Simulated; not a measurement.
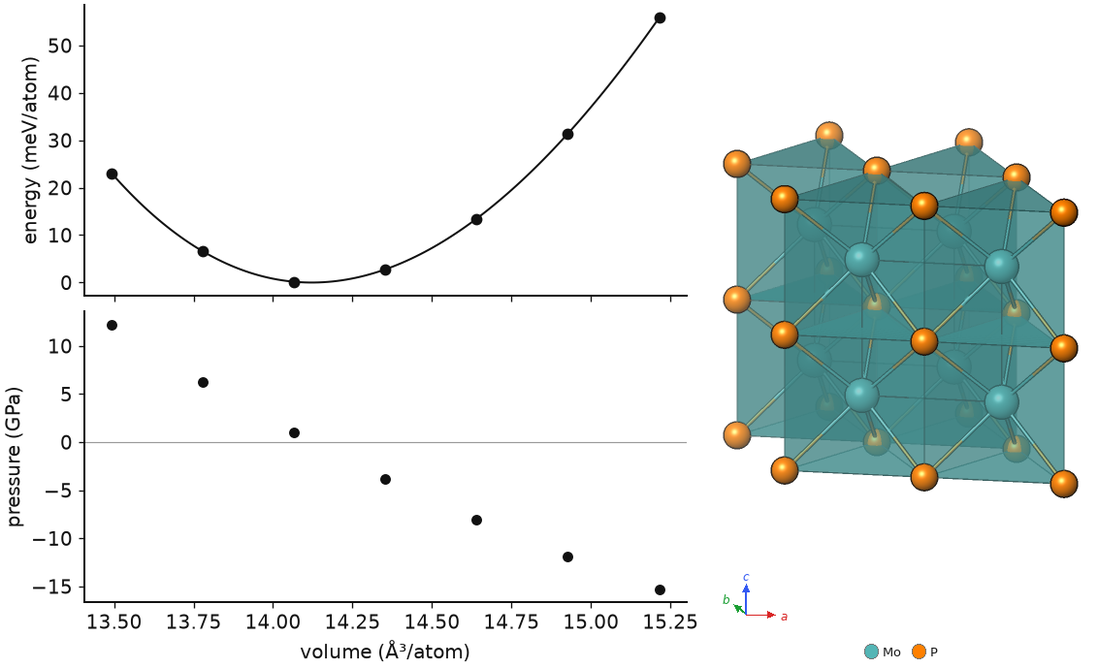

The plot gives the computed energy and pressure against volume for MoP, space group P-6m2 (No. 187). The conventional cell is drawn beside the plot.

Cell as given: a = 3.223 Å, b = 3.223 Å, c = 3.191 Å, α = 90.00°, β = 90.00°, γ = 120.00°; 2 atoms.

Computed with an electronic-structure code: all-electron LAPW DFT, no spin polarisation; energies at scaled volumes of the given cell, shape and fractions fixed, counted from the fit's minimum, third-order Birch-Murnaghan fit. Level: PBEsol.

```tsv
setting	value
k mesh	10×10×8
occupations	Fermi–Dirac
smearing width	0.05 eV
potentials	all electron LAPW, scalar relativistic
program settings	basis error eV/atom 0.001
```

### Give the fitted equation-of-state parameters.

A third-order Birch–Murnaghan fit gives V0 = 14.12 Å³/atom, B0 = 242 GPa and B′ = 4.4.

### How does the pressure vary with volume?

It falls from 12.23 GPa at volume 13.49 Å³/atom to −15.30 GPa at 15.21 Å³/atom, and changes sign near 14.13 Å³/atom.

Note: the atomic fractions, and in a volume scan the shape, are frozen while scaling, which makes layered, chain and framework solids too stiff.

The PBEsol equation of state behind this (2 atoms in its input) took 4.9 min of wall time on one thread of Intel Xeon at 2.5 GHz (Skylake/Cascade Lake). The host was shared, and the program was a development build.
